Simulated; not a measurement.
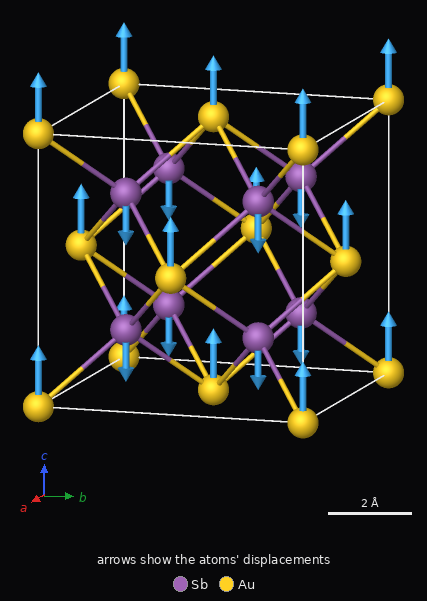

Lattice vibrations of solid Sb2Au at 0.98 times its rest volume, space group Fm-3m (No. 225), at the zone centre. The optical levels lie at 91 (×3), 109 (×3) cm⁻¹. One mode is drawn. The blue arrows give the relative displacements of the atoms. Style: ball-and-stick. Shown: the conventional cell (4 times the calculation's cell), slightly off an axis. Lengths and directions refer to the drawn axes.

These are results of an electronic-structure code, DFT PBEsol, scalar-relativistic, plane waves, PAW, not measurements. (plane-wave cutoff 420 eV; k-point mesh 12 × 12 × 12; occupations fermi dirac; smearing width 0.15 eV; no spin polarisation)

The frequencies depend somewhat on the k-mesh and the smearing.

**Which of these frequencies is the drawn mode's?**

The level at 91 cm⁻¹. This is the T₁u mode (triply degenerate; one member of the set is drawn), the lowest optical level, infrared-active by symmetry. The Au sublattice moves against the Sb sublattice, along c; the kinetic energy is shared as Au 55 %, Sb 45 %. The crystal is a metal, so free carriers screen the infrared response.

The PBEsol phonon run behind this took 1.8 min of wall time on one thread of Arm Neoverse V2, with a peak memory of 1.4 GiB. Launch command: `dft run input.yaml --threads 1 --pin off --max-ram 3072MiB --backend cpu --events-out ev --progress --plain --runs-dir out`. The host was shared, and the program was a development build.
